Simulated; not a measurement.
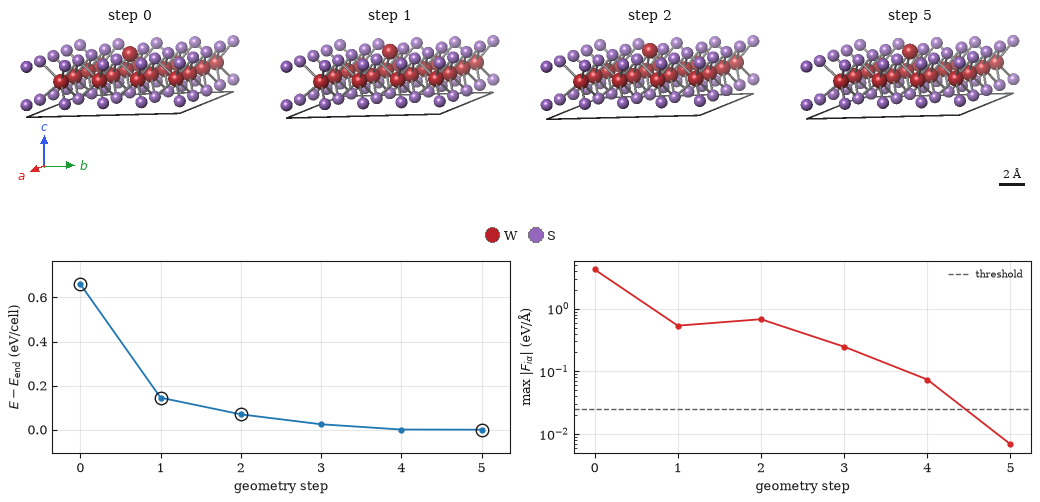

Frames of a relaxation of a defect cell of composition W17S31, marked on the history of the run. A ball-and-stick model of the cell of the calculation, outlined in the plane, without the vacuum (origin shifted), seen slightly off an axis.

Case: W on a S site (i), charge +0, atoms relaxed at the host's cell.

These are results of DFT PBE+D3(BJ), scalar-relativistic, plane waves, PAW, not measurements. (plane-wave cutoff 420 eV; k-point mesh 2 × 2 × 2; occupations gaussian; smearing width 0.01 eV; no spin polarisation; atoms relaxed in a fixed cell; force threshold 0.025 eV/Å; at most 45 steps)

> What happens along the run?

A W atom moves most relative to the structure's centre: 0.20 Å along the normal (+c). By element the largest moves are W 0.20 Å, S 0.13 Å. The lattice vectors keep their values. Near-neighbour distances that change, for instance: W–W 2.411 → 2.577 Å, W–W 3.160 → 3.088 Å, S–W 2.411 → 2.444 Å, W–W 3.160 → 3.187 Å. Among the angles between lasting bonds that change: W–W–W 81.9° → 73.6°, W–W–S 81.6° → 88.6°, W–W–S 81.9° → 76.0°. Over 5 geometry steps the energy falls by 0.661 eV per cell of the calculation. Largest force component: 4.2 eV/Å at the start, 0.0069 eV/Å at the end. From step 0 to 1: a W atom moves most (0.20 Å), energy −0.515 eV per cell of the calculation. From step 1 to 2: an S atom moves most (0.10 Å), energy −75.7 meV per cell of the calculation. From step 2 to 5: a W atom moves most (0.07 Å), energy −69.6 meV per cell of the calculation.

```csv
step,"E − E(0), meV/atom","largest force component, eV/Å"
0,0.00,4.2066
1,-10.74,0.5349
2,-12.32,0.6779
3,-13.25,0.2474
4,-13.75,0.0741
5,-13.76,0.0069
```
